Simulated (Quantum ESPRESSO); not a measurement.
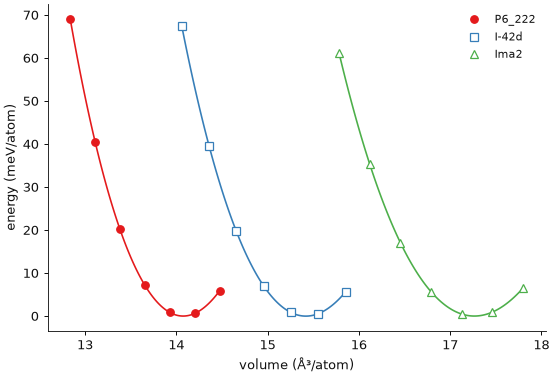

The plot gives the computed energy against volume, with one curve for each structure, for SiO₂. Each energy curve has its own zero, so the curves don't rank the structures.

Computed with Quantum ESPRESSO 7.5: plane-wave DFT, no spin polarisation; energies at scaled volumes of the given cell, shape and fractions fixed, counted from the fit's minimum, third-order Birch-Murnaghan fit. Level: PBE.

occupations Fermi–Dirac; smearing width 0.05 eV.

Settings that differ: P6_222: density cutoff 5990 eV, wave cutoff 748 eV, k mesh 6×6×5, potentials SSSP-1.3-efficiency-PBE; I-42d: density cutoff 5990 eV, wave cutoff 748 eV, k mesh 8×8×8, potentials SSSP-1.3-efficiency-PBE; Ima2: density cutoff 4790 eV, wave cutoff 1200 eV, k mesh 4×4×4, potentials SG15-PBE-1.2.

Give the values behind the plot as a table.

P6_222:
```
volume (Å³/atom)  energy (meV/atom)
           12.84              69.15
           13.11              40.55
           13.38              20.14
           13.66               7.13
           13.93               0.83
           14.20               0.62
           14.48               5.91
```

I-42d:
```
volume (Å³/atom)  energy (meV/atom)
           14.06              67.45
           14.36              39.60
           14.66              19.70
           14.96               7.01
           15.26               0.85
           15.55               0.57
           15.85               5.63
```

Ima2:
```
volume (Å³/atom)  energy (meV/atom)
           15.78              61.06
           16.12              35.28
           16.46              17.04
           16.79               5.64
           17.13               0.46
           17.46               0.92
           17.80               6.50
```

Note: the atomic fractions, and in a volume scan the shape, are frozen while scaling, which makes layered, chain and framework solids too stiff.

Time and hardware: 3 timed runs behind this (PBE equation of state; inputs of 6 to 12 atoms) took 9.6 to 21 min of wall time each, on 1 to 2 threads or MPI ranks of Arm Neoverse V1 or Arm Neoverse V2. Launch command of the longest: `OMP_NUM_THREADS=1 mpirun -n 2 pw.x -nk 2 -in pw.in > pw.out`. The hosts were shared with other jobs.
